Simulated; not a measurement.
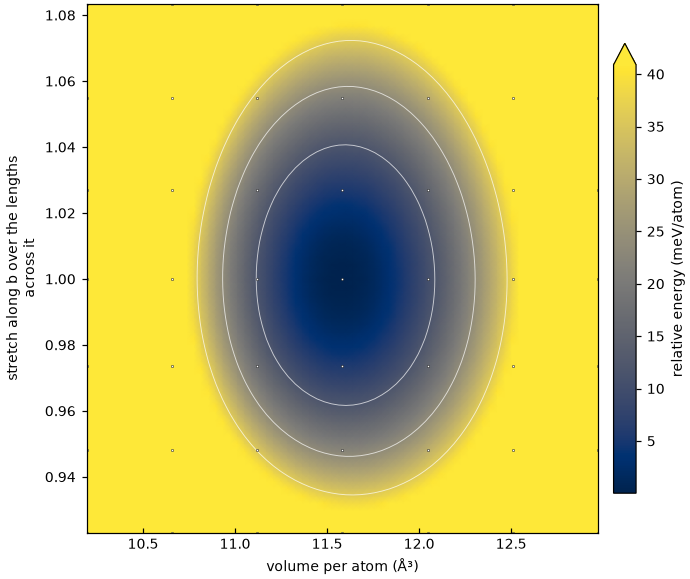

Al₂InN₃ (Cmc2_1, No. 36; 12 atoms in the cell). The energy is mapped over volume and the cell's shape. The first coordinate is: volume per atom; the second: stretch along b over the lengths across it, relative to the relaxed cell. Nothing is relaxed (fractional coordinates fixed). Grid: 7 × 7 points. Points are written as (first, second). Energies: meV/atom, counted from the lowest grid point. Theory: DFT LDA, scalar-relativistic, plane waves, PAW. Settings: cutoff 520 eV, k-mesh 6×6×6, gaussian smearing 0.05 eV, no spin polarisation.

Drawn: a smooth colour map with a few white contour lines, dots at the grid points, one colour for all values above the top of the scale. Between grid points the surface is interpolated.

Question: Where is the minimum, and how stiff is the well along each coordinate?

Answer: The interpolated minimum is at volume per atom ≈ 11.58 Å³, the second coordinate ≈ 1.000. The curvatures there are about 1.2 eV/(Å³)² and 184 eV, with a cross term of about 0 eV/Å³ (per cell of 12 atoms). Round the minimum the two coordinates are nearly uncoupled.

PAW datasets: the set soft_1.

Timing: the run behind this (12 atoms in its input) took 16 min on 4 threads of Arm Neoverse N1. The command was `dft run input.yaml --threads 4 --pin off --max-ram 8192MiB --backend cpu --events-out ev --progress --plain --runs-dir out`. The host was shared, so the time is rough. The program was a development build.
